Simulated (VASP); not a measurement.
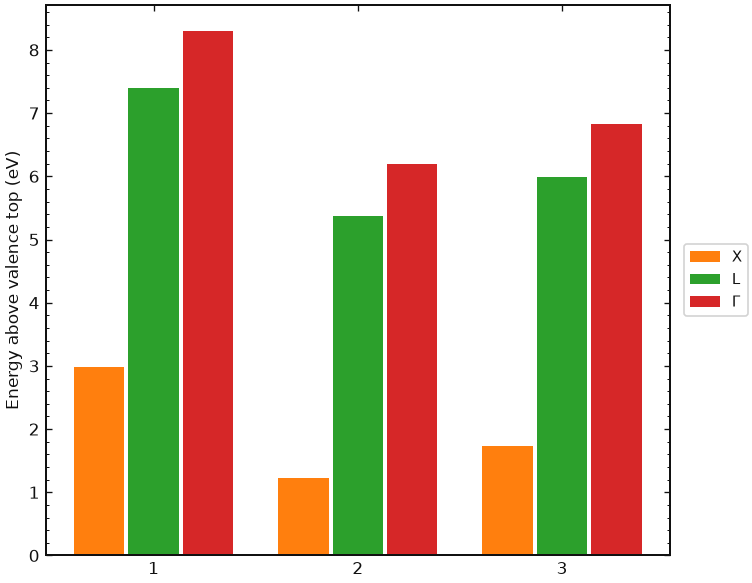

Lowest conduction level at each named k point, counted from the valence-band top at Γ, by several methods on one cell of zincblende SiC, space group F-43m, 2 atoms in the primitive cell; cubic a = 4.358 Å. All runs are without spin-orbit coupling and carry no moments.

Question: Which column is which method? They are PBE0, PBEsol and r2SCAN.

Answer: 1 is PBE0; 2 is PBEsol; 3 is r2SCAN.

```
method  program  X (eV)  L (eV)  Γ (eV)
PBEsol     VASP    1.23    5.37    6.19
r2SCAN     VASP    1.73    5.99    6.83
  PBE0     VASP    2.98    7.40    8.30
```

Question: Does PBE0 shift these levels rigidly from PBEsol?

Answer: The shifts are +1.75 eV at X, +2.03 eV at L and +2.11 eV at Γ: a spread of 0.36 eV on a mean of 1.96 eV, so one shift describes them only roughly.

Settings. PBEsol: VASP PAW PBE potentials, release 64 (Si, C), 16×16×16 k mesh, 520 eV cutoff, Gaussian smearing of 0.02 eV (VASP). r2SCAN: VASP PAW PBE potentials, release 64 (Si, C), 10×10×10 k mesh, 520 eV cutoff, Gaussian smearing of 0.02 eV (VASP 6.6.1). PBE0: VASP PAW PBE potentials, release 64 (Si, C), 6×6×6 k mesh, 520 eV cutoff, Gaussian smearing of 0.02 eV (VASP).

The PAW data sets were made with another functional. The cell was derived from a database entry in an earlier step, so it needn't be the measured one. LDA, GGA and most meta-GGA functionals understate gaps. PBE0: the k mesh is thin for exact exchange.

Wall time of the runs with 2 atoms in the input: PBEsol single point, 17 s on one MPI rank of AMD EPYC 9R14 (Zen 4); r2SCAN single point, 34 s on one MPI rank of AMD EPYC 9R14 (Zen 4); PBE0 single point, 39 s on one MPI rank of Intel Xeon 6975P-C (Granite Rapids). Launch command: `mpirun -np 1 vasp_std > vasp.out`. Each time covers all that its run computed. The hosts were shared with other jobs.
